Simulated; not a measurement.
**Run report: BaIr2P2, geometry relaxation (part 1 of 2)**

- system: BaIr2P2 (5 atoms in the cell)
- method: DFT, PBE, plane waves, PAW, no spin polarisation

The structure derives from a Materials Project entry. Figures and captions count atoms from 1; the log counts them from 0 in places.

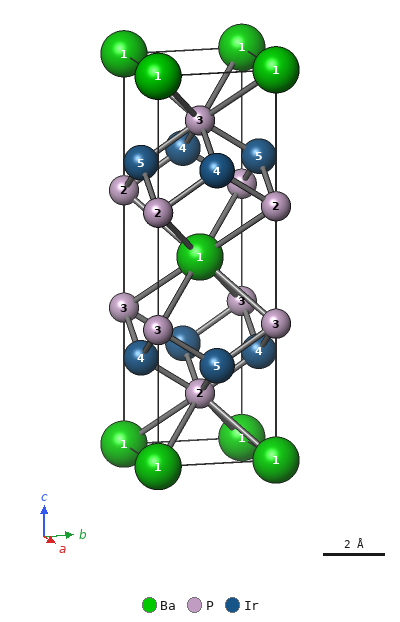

Figure 1. The structure as given in the input (ball-and-stick view of the cell 2 times as large as that of the calculation, set on its symmetry axes, seen slightly off an axis; atoms are numbered from 1 in the order of the input). Near neighbours in the crystal (not all of them lie inside the picture): Ba has 8 P at 3.47 Å; P has 4 Ba at 3.47 Å and 4 Ir at 2.41 Å; Ir has 4 P at 2.41 Å.

### Input
```yaml
crystal:
  lattice:
    - [-2.0220772129, 2.0220772129, 6.5527462014]
    - [2.0220772129, -2.0220772129, 6.5527462014]
    - [2.0220772129, 2.0220772129, -6.5527462014]
  atoms:
    - { symbol: Ba, position: [0.0, 0.0, 0.0] }
    - { symbol: P, position: [0.6503364205, 0.6503364205, 0.0] }
    - { symbol: P, position: [0.3496635795, 0.3496635795, 0.0] }
    - { symbol: Ir, position: [0.25, 0.75, 0.5] }
    - { symbol: Ir, position: [0.75, 0.25, 0.5] }
basis:
  ecutwfc: 420
kpoints:
  mp_grid: { grid: [6, 6, 6] }
hamiltonian:
  xc: pbe
scf:
  occupations: { method: fermi_dirac, width: 0.15 }
output:
  forces: true
  stress: true
  eigenvalues: true
relax:
  adjacent_minimum: "off"
  f_tol: 0.01
  max_steps: 30
  cell: { stress_tol: 0.1, fix: [volume] }
```

Run on 1 thread of Arm Neoverse V2, 112 GiB of memory available, shared host.

Launched with:
```bash
dft run input.yaml --threads 1 --pin off --max-ram 2560MiB --backend cpu --events-out ev --progress --plain --runs-dir out
```

### What the program printed
```
basis.fft_grid_basis auto: the FFT boxes are laid along the combinations [[1, 0, 1], [0, 1, 1], [0, 0, 1]] of the cell's own vectors, 4.044, 4.044 and 7.150 Å long. The dense box has 30×30×48 points. Along the cell's own vectors, as sized, it would have 48×48×48, 2.56 times as many. Of the 16 symmetry operations that the crystal satisfies within crystal.symmetry.tolerance (time reversal apart; of a slab, those that keep its plane) the dense box along the cell's own vectors carries 16, and the one as laid loses 12 of those. basis.fft_grid_basis: typed keeps the cell's own vectors: state it where this run's energies or levels are differenced outside the engine with another run's, or held beside a run that keeps those vectors.
band count auto-derived: 34 (N_el = 54.0; filled up to band 27; 33 by the electrons, moments and atoms)
Engine: dft, aarch64-unknown-linux-gnu
Pseudopotentials: kind: paw
Pseudopotential: Ba, paw, valence charge 10, recommended cutoff 420 eV (normal), Ba.paw
Pseudopotential: P, paw, valence charge 5, recommended cutoff 420 eV (normal), P.paw
Pseudopotential: Ir, paw, valence charge 17, recommended cutoff 420 eV (normal), Ir.paw
Functional definition: PBE
  parameter kappa = 0.804
  parameter beta = 0.06672455060314922
  exchange = pbe_x(kappa = kappa, mu = beta*pi^2/3)
  correlation = pbe_c(beta = beta)
Crystal: 5 atoms, lattice volume = 107.171 Å³
Basis set: ecut = 420 eV, 2097 PW (Γ), FFT grids on a1+a3, a2+a3, a3, exchange–correlation on 60×60×96 points (8 copies of the dense FFT grid, shifted against one another)
Bands: 34, of which v1, the nominal top of the filled ones, is band 27 counted from 1 (26 counted from 0)
Symmetry: 16 space group operations
Space group: I4/mmm (ITA 139), of the structure as read, at distance tolerance 4.7e-5 Å
k-points: 30 of 216
Non-local potential: Ba, projectors of the file, l = 0: 3, l = 1: 2, l = 2: 2, l = 3: 2
Non-local potential: P, projectors of the file, l = 0: 2, l = 1: 2, l = 2: 2
Non-local potential: Ir, projectors of the file, l = 0: 3, l = 1: 2, l = 2: 2, l = 3: 1
PAW form: soft (Blöchl's): semilocal exchange-correlation on the pseudo side does not see the compensation charge
PAW one-centre angular grid: Ba, 194 points (default); XC on 64 Gauss nodes
PAW one-centre angular grid: P, 110 points (default); XC on 64 Gauss nodes
PAW one-centre angular grid: Ir, 590 points (default); XC on 64 Gauss nodes
Initial density: superposition of atomic densities (neutral atoms: chi_scale 0, normalization atom), corrected by the library's trained network
Initial wavefunctions: pseudopotential atomic-orbital guess
Functional: x = pbe(κ = 0.804, μ = 0.2195149727645171), c = pbe(β = 0.06672455060314922)
SCF iter   1: F=—  HF=-31335.819056 eV  |F-HF|=—  |Δ(HF+E_count)|=         —  Δρ=2.22e-3  dr2=2.62e-3  ethr=1.77e-3  ⟨swp⟩=8.3  Hψ=4942  notcnv=0
preconditioner: auto → Kerker (q_TF=auto, 2.434 Å⁻¹)  [metal: Δε(μ)=0.132 eV  Ē_g=8.633 eV  σ=0.150 eV  W_gap=0.21  n_scr=32 (ndim 8)  ℏωp=21.5 eV  f_vac=0.000  D(μ)=2.68/eV (n_scr^D=20)]
SCF iter   2: F=—  HF=-31335.818808 eV  |F-HF|=—  |Δ(HF+E_count)|=   2.48e-4  Δρ=1.26e-3  dr2=1.71e-3  ethr=4.86e-6  ⟨swp⟩=2.9  Hψ=2642  notcnv=0
SCF iter   3: F=—  HF=-31335.819056 eV  |F-HF|=—  |Δ(HF+E_count)|=   2.47e-4  Δρ=3.89e-4  dr2=2.58e-4  ethr=3.17e-6  ⟨swp⟩=2.0  Hψ=1180  notcnv=0
SCF iter   4: F=—  HF=-31335.819105 eV  |F-HF|=—  |Δ(HF+E_count)|=   4.94e-5  Δρ=1.00e-4  dr2=4.10e-5  ethr=4.78e-7  ⟨swp⟩=2.0  Hψ=1703  notcnv=0
SCF iter   5: F=—  HF=-31335.819092 eV  |F-HF|=—  |Δ(HF+E_count)|=   1.26e-5  Δρ=4.31e-5  dr2=4.44e-6  ethr=7.58e-8  ⟨swp⟩=2.0  Hψ=1532  notcnv=0
SCF iter   6: F=—  HF=-31335.819092 eV  |F-HF|=—  |Δ(HF+E_count)|=   2.23e-7  Δρ=1.19e-5  dr2=3.49e-7  ethr=8.23e-9  ⟨swp⟩=2.0  Hψ=1391  notcnv=0
SCF iter   7: F=-31335.819092 eV  HF=-31335.819092 eV  |F-HF|=6.33e-8  |Δ(HF+E_count)|=   4.09e-8  Δρ=4.97e-6  dr2=7.82e-8  ethr=1.85e-10  ⟨swp⟩=8.6  Hψ=4993  notcnv=0
SCF 1 converged in 7 iterations: F = -31335.819092 eV  dr2 = 7.82e-8
  greatest PAW one-centre occupation: 1.000 electrons in one spin orbital (limit 2), on the Ir atom at site 4 (counted from 0), in its partial waves of l = 0
relax step   1: F+E_penalty+E_count = -31335.81909210 eV  Δ(F+E_penalty+E_count) = +0.000e0 eV  max|allowed force component| = 3.912e-1 eV/Å  Δτ_max = 0.0000 Å  P = -5.799 GPa  Ω = 107.171 Å³  fix = [volume]  reactions: volume -5.799 GPa  (7 SCF iters, dr2 threshold 1.00e-7 eV, accepted)
Basis set: ecut = 420 eV, 2091 PW (Γ), FFT grids on a1+a3, a2+a3, a3, exchange–correlation on 60×60×96 points (8 copies of the dense FFT grid, shifted against one another)
Initial density: handed on by an earlier stage of this run
Initial wavefunctions: those handed on with the density
iter 1 solved again at ethr=6.35e-6 eV; its pass at ethr=3.10e-3 eV (dr2=3.43e-3 eV) is discarded
SCF iter   1: F=—  HF=-31335.831734 eV  |F-HF|=—  |Δ(HF+E_count)|=         —  Δρ=1.42e-3  dr2=3.13e-3  ethr=6.35e-6  ⟨swp⟩=2.0  Hψ=6126  notcnv=0
preconditioner: auto → Kerker (q_TF=auto, 2.434 Å⁻¹)  [metal: Δε(μ)=0.134 eV  Ē_g=8.702 eV  σ=0.150 eV  W_gap=0.21  n_scr=32 (ndim 8)  ℏωp=21.5 eV  f_vac=0.000  D(μ)=2.69/eV (n_scr^D=20)]
SCF iter   2: F=—  HF=-31335.831294 eV  |F-HF|=—  |Δ(HF+E_count)|=   4.41e-4  Δρ=8.53e-4  dr2=1.34e-3  ethr=5.80e-6  ⟨swp⟩=1.0  Hψ=1020  notcnv=0
SCF iter   3: F=—  HF=-31335.831019 eV  |F-HF|=—  |Δ(HF+E_count)|=   2.75e-4  Δρ=1.67e-4  dr2=6.24e-5  ethr=2.47e-6  ⟨swp⟩=2.0  Hψ=1487  notcnv=0
SCF iter   4: F=—  HF=-31335.831005 eV  |F-HF|=—  |Δ(HF+E_count)|=   1.42e-5  Δρ=6.59e-5  dr2=1.69e-5  ethr=1.16e-7  ⟨swp⟩=2.0  Hψ=1652  notcnv=0
SCF iter   5: F=—  HF=-31335.831002 eV  |F-HF|=—  |Δ(HF+E_count)|=   3.00e-6  Δρ=1.96e-5  dr2=5.92e-7  ethr=3.13e-8  ⟨swp⟩=2.0  Hψ=1577  notcnv=0
SCF iter   6: F=-31335.831002 eV  HF=-31335.831002 eV  |F-HF|=1.85e-8  |Δ(HF+E_count)|=   8.41e-8  Δρ=4.21e-6  dr2=4.00e-8  ethr=9.26e-10  ⟨swp⟩=7.4  Hψ=4876  notcnv=0
SCF 2 converged in 6 iterations: F = -31335.831002 eV  dr2 = 4.00e-8
relax step   2: F+E_penalty+E_count = -31335.83100162 eV  Δ(F+E_penalty+E_count) = -1.191e-2 eV  max|allowed force component| = 6.764e-2 eV/Å  Δτ_max = 0.0295 Å  P = -4.407 GPa  Ω = 107.171 Å³  energy of the carried Pulay correction = -1.327e-17 eV  fix = [volume]  reactions: volume -4.407 GPa  (6 SCF iters, dr2 threshold 5.00e-7 eV, accepted)
iter 1 solved again at ethr=6.47e-8 eV; its pass at ethr=3.10e-3 eV (dr2=3.49e-5 eV) is discarded
SCF iter   1: F=—  HF=-31335.831291 eV  |F-HF|=—  |Δ(HF+E_count)|=         —  Δρ=2.37e-4  dr2=5.50e-5  ethr=6.47e-8  ⟨swp⟩=3.0  Hψ=5476  notcnv=0
preconditioner: auto → Kerker (q_TF=auto, 2.434 Å⁻¹)  [metal: Δε(μ)=0.137 eV  Ē_g=8.697 eV  σ=0.150 eV  W_gap=0.21  n_scr=32 (ndim 8)  ℏωp=21.5 eV  f_vac=0.000  D(μ)=2.68/eV (n_scr^D=20)]
SCF iter   2: F=—  HF=-31335.831272 eV  |F-HF|=—  |Δ(HF+E_count)|=   1.82e-5  Δρ=1.28e-4  dr2=1.78e-5  ethr=6.47e-8  ⟨swp⟩=1.5  Hψ=1298  notcnv=0
SCF iter   3: F=—  HF=-31335.831268 eV  |F-HF|=—  |Δ(HF+E_count)|=   4.28e-6  Δρ=1.66e-5  dr2=3.95e-7  ethr=3.29e-8  ⟨swp⟩=2.1  Hψ=1516  notcnv=0
iter 4 did not close the SCF: its close was put off for the readings that it lacked (scf_convergence_deferred on its scf_iter line)
SCF iter   4: F=-31335.831268 eV  HF=-31335.831268 eV  |F-HF|=1.33e-9  |Δ(HF+E_count)|=   6.07e-8  Δρ=4.49e-6  dr2=3.12e-8  ethr=7.31e-10  ⟨swp⟩=2.1  Hψ=1794  notcnv=0
iter 5 did not close the SCF: its close was put off for the readings that it lacked (scf_convergence_deferred on its scf_iter line)
SCF iter   5: F=-31335.831268 eV  HF=-31335.831268 eV  |F-HF|=1.60e-10  |Δ(HF+E_count)|=   4.86e-9  Δρ=1.18e-6  dr2=2.27e-9  ethr=5.77e-11  ⟨swp⟩=2.3  Hψ=1731  notcnv=0
SCF iter   6: F=-31335.831268 eV  HF=-31335.831268 eV  |F-HF|=2.04e-10  |Δ(HF+E_count)|=  7.71e-10  Δρ=3.15e-7  dr2=4.08e-10  ethr=4.20e-12  ⟨swp⟩=4.1  Hψ=3962  notcnv=0
SCF 3 converged in 6 iterations: F = -31335.831268 eV  dr2 = 4.08e-10
relax step   3: F+E_penalty+E_count = -31335.83126800 eV  Δ(F+E_penalty+E_count) = -2.664e-4 eV  max|allowed force component| = 7.412e-3 eV/Å  Δτ_max = 0.0040 Å  P = -4.549 GPa  Ω = 107.171 Å³  energy of the carried Pulay correction = -3.318e-18 eV  fix = [volume]  reactions: volume -4.549 GPa  (6 SCF iters, dr2 threshold 2.86e-7 eV, accepted)
Basis set: ecut = 420 eV, 2091 PW (Γ), FFT grids on a1+a3, a2+a3, a3, exchange–correlation on 54×54×100 points (8 copies of the dense FFT grid, shifted against one another)
Initial wavefunctions: pseudopotential atomic-orbital guess (no wavefunctions were taken with the density)
iter 1 solved again at ethr=1.22e-6 eV; its pass at ethr=3.10e-3 eV (dr2=6.60e-4 eV) is discarded
SCF iter   1: F=—  HF=-31335.831206 eV  |F-HF|=—  |Δ(HF+E_count)|=         —  Δρ=3.47e-5  dr2=5.14e-8  ethr=1.22e-6  ⟨swp⟩=3.2  Hψ=7907  notcnv=0
eigensolver tolerance schedule: the retry pair's looser diagonalisation over-reported the residual by 12857.96 of it (diagonalisation noise at an unbounded share of the residual, at the tolerance the schedule requests for it); recorded, not acted on — ethr = c·dr2/N_el stays at c = 1.0e-1
preconditioner: auto → Kerker (q_TF=auto, 2.434 Å⁻¹)  [metal: Δε(μ)=0.136 eV  Ē_g=8.696 eV  σ=0.150 eV  W_gap=0.21  n_scr=32 (ndim 8)  ℏωp=21.5 eV  f_vac=0.000  D(μ)=2.68/eV (n_scr^D=20)]
SCF iter   2: F=—  HF=-31335.831228 eV  |F-HF|=—  |Δ(HF+E_count)|=   2.19e-5  Δρ=1.76e-5  dr2=1.19e-8  ethr=9.51e-11  ⟨swp⟩=4.0  Hψ=3344  notcnv=0
SCF iter   3: F=—  HF=-31335.831231 eV  |F-HF|=—  |Δ(HF+E_count)|=   2.89e-6  Δρ=1.22e-6  dr2=3.65e-10  ethr=2.20e-11  ⟨swp⟩=2.5  Hψ=1732  notcnv=0
iter 4 did not close the SCF: its close was put off for the readings that it lacked (scf_convergence_deferred on its scf_iter line)
SCF iter   4: F=-31335.831231 eV  HF=-31335.831231 eV  |F-HF|=4.37e-11  |Δ(HF+E_count)|=   1.19e-8  Δρ=1.80e-7  dr2=9.05e-11  ethr=1.00e-12  ⟨swp⟩=2.1  Hψ=1538  notcnv=0
iter 5 did not close the SCF: its close was put off for the readings that it lacked (scf_convergence_deferred on its scf_iter line)
SCF iter   5: F=-31335.831231 eV  HF=-31335.831231 eV  |F-HF|=2.18e-11  |Δ(HF+E_count)|=  2.55e-11  Δρ=5.34e-8  dr2=1.84e-11  ethr=1.00e-12  ⟨swp⟩=1.2  Hψ=1026  notcnv=0
iter 6 did not close the SCF: its close was put off for the readings that it lacked (scf_convergence_deferred on its scf_iter line)
SCF iter   6: F=-31335.831231 eV  HF=-31335.831231 eV  |F-HF|=1.09e-11  |Δ(HF+E_count)|=  1.09e-11  Δρ=1.47e-8  dr2=8.17e-13  ethr=1.00e-12  ⟨swp⟩=1.2  Hψ=1025  notcnv=0
iter 7 did not close the SCF: its close was put off for the readings that it lacked (scf_convergence_deferred on its scf_iter line)
SCF iter   7: F=-31335.831231 eV  HF=-31335.831231 eV  |F-HF|=7.28e-12  |Δ(HF+E_count)|=  3.64e-12  Δρ=2.97e-9  dr2=1.26e-14  ethr=1.00e-12  ⟨swp⟩=1.2  Hψ=1026  notcnv=0
SCF iter   8: F=-31335.831231 eV  HF=-31335.831231 eV  |F-HF|=1.46e-11  |Δ(HF+E_count)|=  7.28e-12  Δρ=1.36e-9  dr2=6.27e-15  ethr=1.00e-12  ⟨swp⟩=5.6  Hψ=4044  notcnv=0
SCF 4 converged in 8 iterations: F = -31335.831231 eV  dr2 = 6.27e-15
relax step   4: F+E_penalty+E_count = -31335.83123066 eV  Δ(F+E_penalty+E_count) = +3.733e-5 eV  max|allowed force component| = 7.365e-3 eV/Å  Δτ_max = 0.0000 Å  P = -4.548 GPa  Ω = 107.171 Å³  fix = [volume]  reactions: volume -4.548 GPa  stress off target by 4.75e-2 GPa on what of the cell is left free  SCF on the basis re-selected at this cell (its energy is not comparable with the rows above)  (8 SCF iters)
```

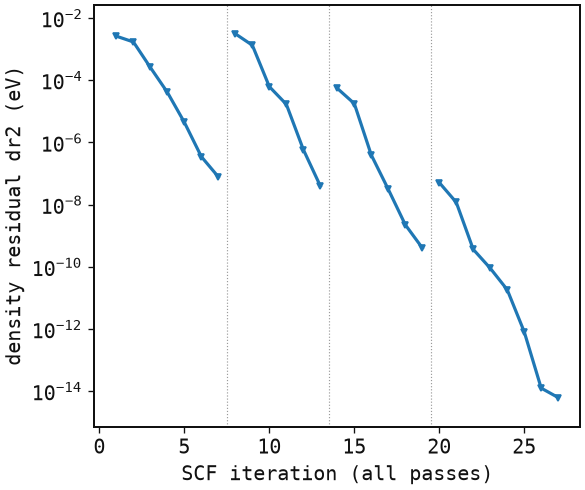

Figure 2. Convergence of the self-consistent field: density residual dr2 against the SCF iteration. The dotted lines part the SCF passes of the relaxation: geometry steps, rejected trials and re-solves on a re-selected basis. The passes take 7, 6, 6 and 8 iterations.

The PBE fixed-volume relaxation behind this (5 atoms in its input) took 31 s of wall time on one thread of Arm Neoverse V2. The machine was shared, and the program was a development build.
